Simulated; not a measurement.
System: Ni₃Ge.

Input

```
crystal:
  lattice:
    - [3.7009280808, -0.7401856162, -0.7401856162]
    - [-0.7401856162, 3.7009280808, -0.7401856162]
    - [-0.7401856162, -0.7401856162, 3.7009280808]
  atoms:
    - { symbol: Ni, position: [0.5, 0.0, 0.5] }
    - { symbol: Ni, position: [0.0, 0.5, 0.5] }
    - { symbol: Ni, position: [0.5, 0.5, 0.0] }
    - { symbol: Ge, position: [0.0, 0.0, 0.0] }
basis:
  ecutwfc: 420
kpoints:
  mp_grid: { grid: [16, 16, 16] }
hamiltonian:
  xc: pbesol
scf:
  occupations: { method: gaussian, width: 0.15 }
output:
  forces: true
  stress: true
  eigenvalues: true
  write_density: true
  write_potential: true
  elf: true
  volumetric_format: npy
```

Launched as:

```sh
dft run input.yaml --threads 1 --pin off --max-ram 2560MiB --backend cpu --events-out ev --progress --plain --runs-dir out
```

Below, planes, directions and counts refer to the conventional cell (a = 4.44 Å, b = 4.44 Å, c = 4.44 Å, α = 90.00°, β = 90.00°, γ = 90.00°).

Space group Im-3m; a cell that goes back to a database of computed crystals (as listed there, or changed since), not necessarily the ambient phase; computed pressure about 36 GPa in this cell; computed without spin polarisation.

Computed with DFT PBEsol, scalar-relativistic, plane waves, PAW.

Q: What will maps of the valence pseudo-density and electron localisation function show?

A: Ni–Ni (2.22 Å): ρ is about 0.5 e/Å³ halfway; the ELF is about 0.25 at the midpoint: no shared electron pair shows on this line.
Ni–Ge (2.22 Å): the density is about 0.55 e/Å³ at the midpoint; the ELF is about 0.35 at the midpoint.

Q: Does the calculation make it a metal, or give it a gap?

A: It is metallic or semimetallic at this level of theory: no gap opens.

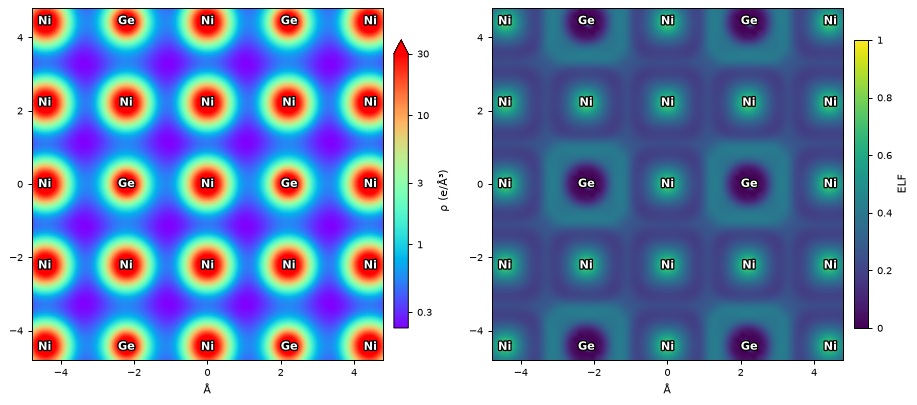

Computed valence pseudo-density and electron localisation function on the (001) plane of the conventional cell, in this order. 

In a PAW calculation such maps are meaningful between the atoms, not at the nuclei.

Run time: the PBEsol single point behind this (4 atoms in its input) took 15 s (wall time) on one thread of virtual AMD Turin (Zen 5), with a peak memory of 0.51 GiB. The host was shared, and the program was a development build.
